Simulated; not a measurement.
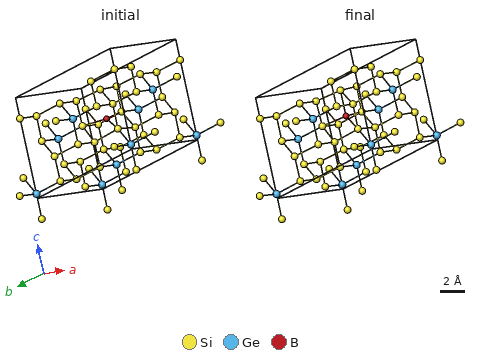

The structure of a defect cell of composition Si$_{28}$Ge$_{4}$B (cell charge +2) before (left) and after (right) a relaxation, at one scale.

Style: ball-and-stick. Shown: the cell of the calculation (origin shifted), from a free direction.

Case: B interstitial, charge +2, atoms relaxed at the host's cell.

Level of theory: DFT PBE, scalar-relativistic, plane waves, PAW. (plane-wave cutoff 420 eV; k-point mesh 3 × 3 × 3; occupations gaussian; smearing width 0.02 eV; collinear spin; atoms relaxed in a fixed cell; force threshold 0.025 eV/Å; at most 45 steps)

Question: What changed between the two?

Answer: Over 4 geometry steps the energy falls by 17.6 meV per cell of the calculation. Largest force component: 0.06 eV/Å at the start, 0.02 eV/Å at the end. The atom that moves furthest is the B atom (0.25 Å along +c). Largest moves by element: B 0.25 Å, Si 0.07 Å, Ge 0.03 Å. The lattice vectors keep their values. Near-neighbour distances that change, for instance: B–Si 2.761 → 2.439 Å, B–Si 2.212 → 2.282 Å, Ge–Si 2.420 → 2.455 Å, Si–Si 2.362 → 2.372 Å. Bond angles that change, for instance: Ge–Si–B 168.3° → 175.2°, Si–Si–B 83.3° → 76.8°, Si–B–Si 117.9° → 113.5°. The program noted that the starting moments weren't kept. Cost: 5.4 min on 4 threads of Arm Neoverse V1, with other jobs on the host, peak memory 2.2 GiB.

Limits of the set-up: the cell is charged, on a uniform background, and energies carry no finite-size correction.
